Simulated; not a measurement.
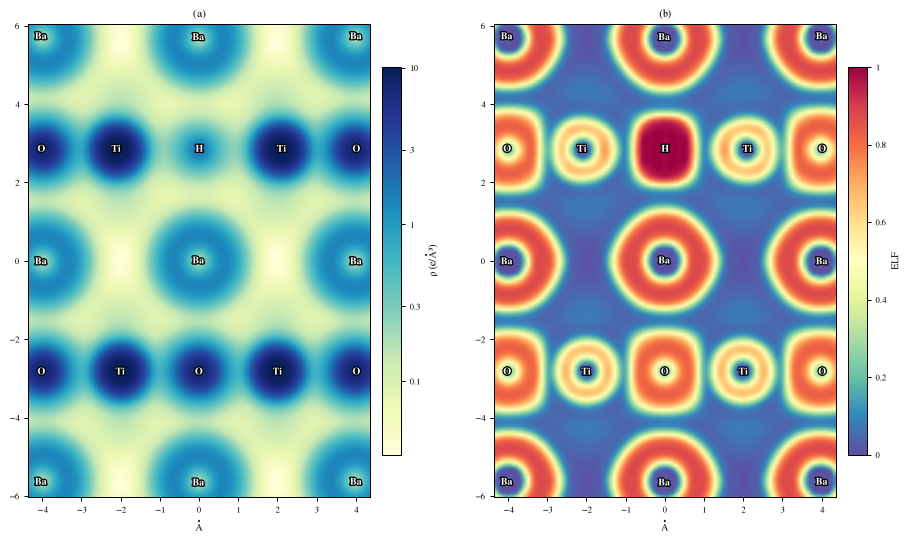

Figure 1: Ba₈Ti₈HO₂₃ (cell with a defect). (a) valence charge density (pseudo); (b) ELF on the (011̄) plane of the calculation cell.

Spin-polarised.

These are results of DFT PBE, scalar-relativistic, plane waves, PAW, not measurements.

In a PAW calculation such maps are meaningful between the atoms, not at the nuclei.

### What does the map show?

The section cuts through Ba, Ti, H and O sites.
Ti–O (1.91 Å): the density is about 0.77 e/Å³ at the midpoint; the ELF peaks at about 0.85 in the valence shell of O, 0.6 Å from its nucleus, and is about 0.25 at the midpoint: no shared electron pair shows on this line.
Ti–H (2.11 Å): the density is about 0.3 e/Å³ at the midpoint; the ELF climbs to about 1 towards the hydrogen.
Ba–O (2.81 Å): ρ is about 0.2 e/Å³ halfway; the ELF is about 0.10 at the midpoint: an ionic contact with no shared pair.
Ba–H (2.85 Å): ρ at the midpoint is about 0.16 e/Å³; the ELF climbs to about 1 towards the hydrogen.
Ti–O (2.01 Å): ρ is about 0.62 e/Å³ halfway; the ELF peaks at about 0.80 in the valence shell of O, 0.6 Å from its nucleus, and is about 0.20 at the midpoint; no shared electron pair shows on this line.
Between the atoms the lowest density in this plane is 0.03 e/Å³.
The features right at Ba and Ti lie inside the PAW spheres, where the map follows smoothed inner orbitals and isn't to be read closely.

Cost: a run of the PBE relaxation behind this (40 atoms in its input) needed 30 s on 8 threads of Arm Neoverse V2, with a peak memory of 1.3 GiB. The command was `dft run input.yaml --threads 8 --pin off --max-ram 22528MiB --backend cpu --events-out ev --progress --plain --runs-dir out`. The host was shared, and the program was a development build.
